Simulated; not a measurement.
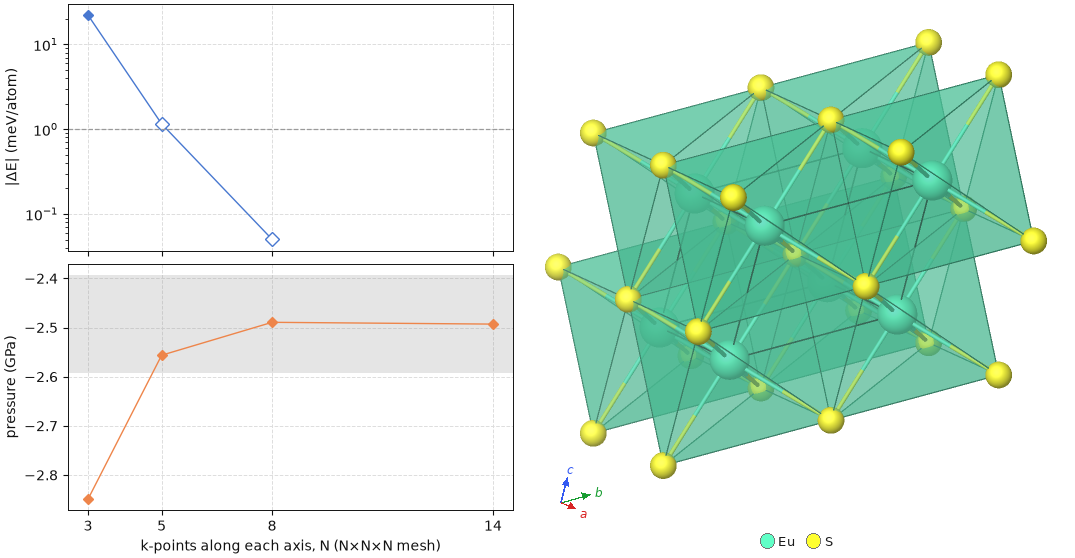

Beside the plot: the structure.

Scan of the k-point mesh.
- system: EuS (Fm-3m, 2 atoms in the cell)
- method: unnamed code, DFT, PBE, PAW with the program's default frozen-core files, scalar-relativistic; cutoff 420 eV, Fermi–Dirac smearing of 0.05 eV, collinear spins
ΔE is the free energy less its value at the densest setting, 14×14×14.
Dashed lines or grey bands mark the tolerance: 1 meV/atom and 0.1 GPa.
On logarithmic panels, open markers lie below the reference value and filled ones above.

From which setting is the free energy converged to 1 meV/atom?

The free energy is within 1 meV/atom of the densest setting's value from 8×8×8 on. It is off by 22 meV/atom at 3×3×3 and 1.2 meV/atom at 5×5×5.

And the pressure, to 0.1 GPa?

The pressure is within 0.1 GPa of the densest setting's value from 5×5×5 on. It is −2.85 GPa at 3×3×3 and −2.49 GPa at 14×14×14.

Timing: 4 timed runs behind this (inputs of 2 atoms) took 4.2 to 21 s of wall time each, on one thread (processor not recorded). Launch command: `dft run input.yaml --threads 1 --pin off --max-ram 3072MiB --backend cpu --events-out ev --progress --plain --runs-dir out`. The program was a development build.
